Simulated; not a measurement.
```
CELL_PARAMETERS angstrom
3.13495 0.00000 0.00000
-1.56747 2.71495 0.00000
0.00000 0.00000 11.76896
ATOMIC_POSITIONS crystal
W 0.66667 0.33333 0.75000
W 0.33333 0.66667 0.25000
S 0.66667 0.33333 0.38409
S 0.33333 0.66667 0.88409
S 0.66667 0.33333 0.11591
S 0.33333 0.66667 0.61591
```

Space group P6₃/mmc.

The calculation used Kohn-Sham DFT of a periodic cell, revPBE with D3(BJ), built-in PAW.

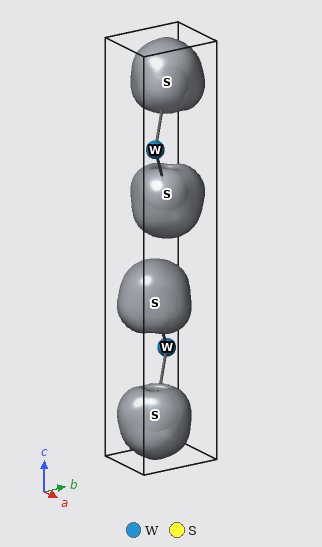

WS$_{2}$. Isosurface of the ELF at 0.75 (grey), seen slightly off an axis. Only the valence region is drawn (cores and ρ < 0.01 e/Å³ removed). Sticks mark near contacts.

Core electrons are frozen (PAW), and the valence fields are smoothed inside the atomic spheres.

Describe the localisation domains.

Answer. At this value the surface marks out four regions wrapped around S (the valence shell of each), counted in one cell of 6 atoms. Any copies at cell faces, edges or corners count once.

Values along some short contacts:
W–S (2.40 Å): the ELF peaks at about 0.85 in the valence shell of S, 0.8 Å from its nucleus, and is about 0.50 at the midpoint.

Metal or insulator at this level of theory?

Answer. It is gapped, with a Kohn–Sham gap of 0.80 eV at the computed k-points, an upper bound to the gap of this method.

Timing: the revPBE+D3(BJ) cell relaxation behind this (6 atoms in its input) took 19 s on 2 threads of Arm Neoverse V1, with a peak memory of 0.42 GiB. Command: `dft run input.yaml --threads 2 --pin off --max-ram 5120MiB --backend cpu --events-out ev --progress --plain --runs-dir out`. The host was shared, so the time is rough. The program was a development build.
